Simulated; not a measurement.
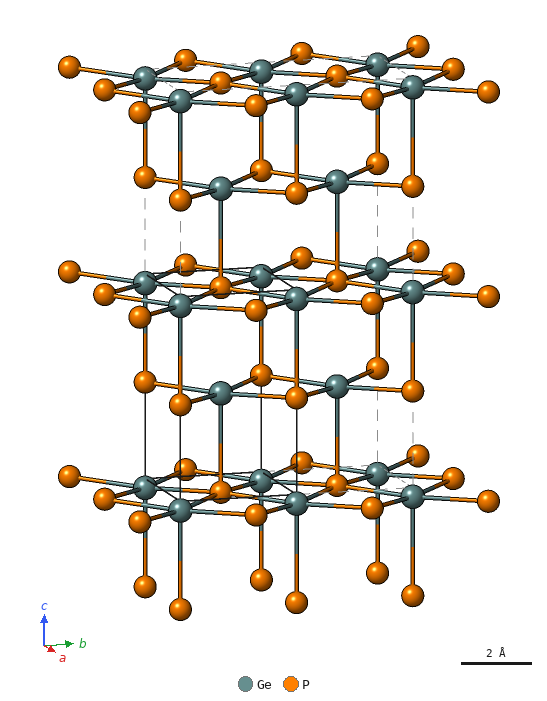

Shown here is a ball-and-stick view of the crystal, taken slightly off an axis. The drawing covers 1×2×2 cells, and the solid lines enclose one conventional unit cell. A few atoms beyond the faces are included. Cell: a = 3.482 Å, b = 3.482 Å, c = 5.986 Å, α = 90.00°, β = 90.00°, γ = 90.00°.

Describe the arrangement of the atoms.

- Its composition is GeP.
- The symmetry is that of I4mm (No. 107), on a body-centred tetragonal lattice.
- In the cell are 2 Ge, 2 P, which makes 2 formula units.
- Neighbours within bonding distance: Ge 5 and P 5.

Origin of the cell: a structure as deposited in the Crystallography Open Database. The cell was then strained or its atoms displaced on purpose. It was the input of a calculation with the program.

The PBE single point behind this (2 atoms in its input) took 47 s of wall time on one thread (processor not recorded). The program was a development build.
